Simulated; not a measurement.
Consider this structure.

```yaml
crystal:
  lattice:
    - [6.66749, 0.00000, 0.00000]
    - [0.00000, 9.24377, 0.00000]
    - [-0.00076, 0.00000, 6.66759]
  atoms:
    - { symbol: Al, position: [0.74967, 0.25001, 0.25115] }
    - { symbol: Al, position: [0.25033, 0.25001, 0.74885] }
    - { symbol: Ga, position: [0.50000, 0.49992, 0.00000] }
    - { symbol: Al, position: [0.50000, 0.00012, 0.50000] }
    - { symbol: In, position: [0.74956, 0.25000, 0.74794] }
    - { symbol: In, position: [0.25044, 0.25000, 0.25206] }
    - { symbol: In, position: [0.50000, 0.00044, 0.00000] }
    - { symbol: In, position: [0.50000, 0.49950, 0.50000] }
    - { symbol: N, position: [0.52374, 0.12503, 0.27374] }
    - { symbol: N, position: [0.52313, 0.62750, 0.76797] }
    - { symbol: N, position: [0.47626, 0.12503, 0.72626] }
    - { symbol: N, position: [0.47687, 0.62750, 0.23203] }
    - { symbol: N, position: [0.23161, 0.87173, 0.02264] }
    - { symbol: N, position: [0.72665, 0.87573, 0.52420] }
    - { symbol: N, position: [0.76839, 0.87173, 0.97736] }
    - { symbol: N, position: [0.27335, 0.87573, 0.47580] }
    - { symbol: Al, position: [0.24967, 0.75001, 0.25115] }
    - { symbol: Al, position: [0.75033, 0.75001, 0.74885] }
    - { symbol: Ga, position: [0.00000, 0.99992, 0.00000] }
    - { symbol: Al, position: [0.00000, 0.50012, 0.50000] }
    - { symbol: In, position: [0.24956, 0.75000, 0.74794] }
    - { symbol: In, position: [0.75044, 0.75000, 0.25206] }
    - { symbol: In, position: [0.00000, 0.50044, 0.00000] }
    - { symbol: In, position: [0.00000, 0.99950, 0.50000] }
    - { symbol: N, position: [0.02374, 0.62503, 0.27374] }
    - { symbol: N, position: [0.02313, 0.12750, 0.76797] }
    - { symbol: N, position: [0.97626, 0.62503, 0.72626] }
    - { symbol: N, position: [0.97687, 0.12750, 0.23203] }
    - { symbol: N, position: [0.73161, 0.37173, 0.02264] }
    - { symbol: N, position: [0.22665, 0.37573, 0.52420] }
    - { symbol: N, position: [0.26839, 0.37173, 0.97736] }
    - { symbol: N, position: [0.77335, 0.37573, 0.47580] }
```

Question: What would you see if this were drawn?

Answer: The formula is Al$_{3}$In$_{4}$GaN$_{8}$. Space group: C2 (No. 5). Lattice: base-centred monoclinic. Cell content 6 Al, 8 In, 2 Ga, 16 N; Z = 2. Al bonds to four N in a tetrahedral arrangement at 1.90 to 1.91 Å. Ga bonds to four N in a tetrahedral arrangement at 1.95 Å. Each In atom has four N in a distorted tetrahedral arrangement at 2.15 to 2.16 Å around it. With all contacts inside bonding distance counted, the coordination numbers are N 4. The bonds build a three-dimensional framework.

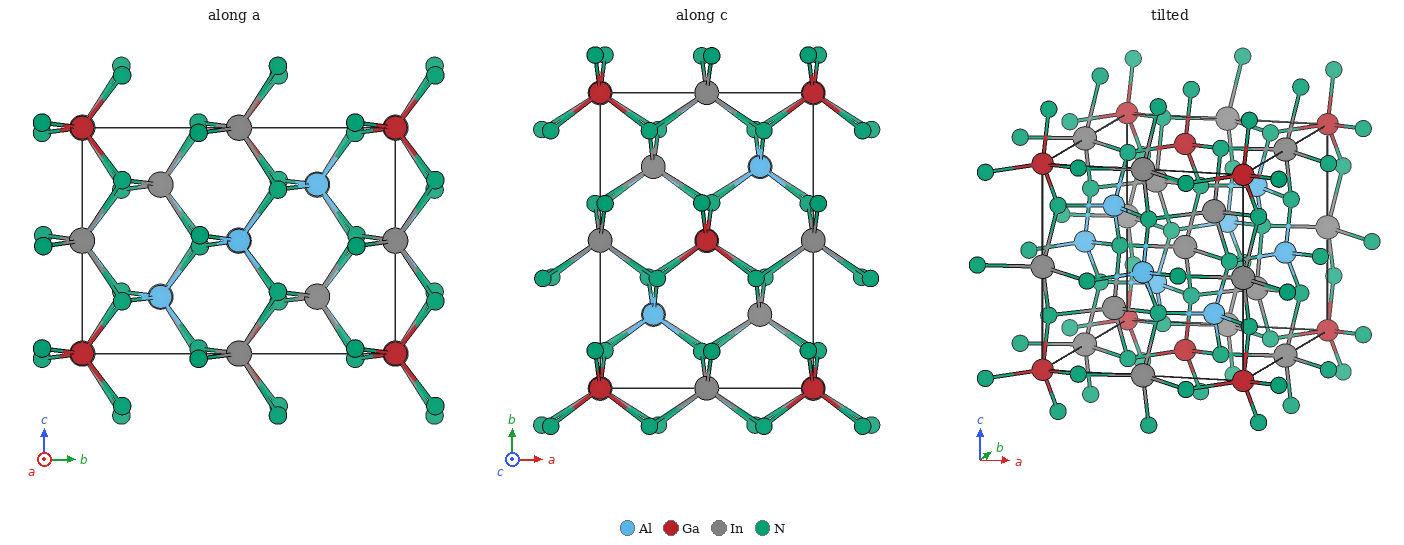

The image is a ball-and-stick drawing of a crystal, viewed along the a axis, along the c axis and slightly off an axis. One conventional unit cell is outlined, and atoms on its boundary appear in each equivalent place. Some neighbours outside the box are added. Colours: aluminium blue, indium grey, gallium red, nitrogen teal.

Starting structure: a structure listed in the Materials Project, with elements exchanged, so it need not be a known form of the compound. What is shown is the relaxed result from DFT PBEsol, scalar-relativistic, plane waves, PAW.

The PBEsol cell relaxation behind this (16 atoms in its input) took 3.8 min (wall time) on 2 threads of Intel Xeon 6975P-C (Granite Rapids), with a peak memory of 1.4 GiB. Launch command: `dft run input.yaml --threads 2 --pin off --max-ram 5120MiB --backend cpu --events-out ev --progress --plain --runs-dir out`. The host was shared, and the program was a development build.
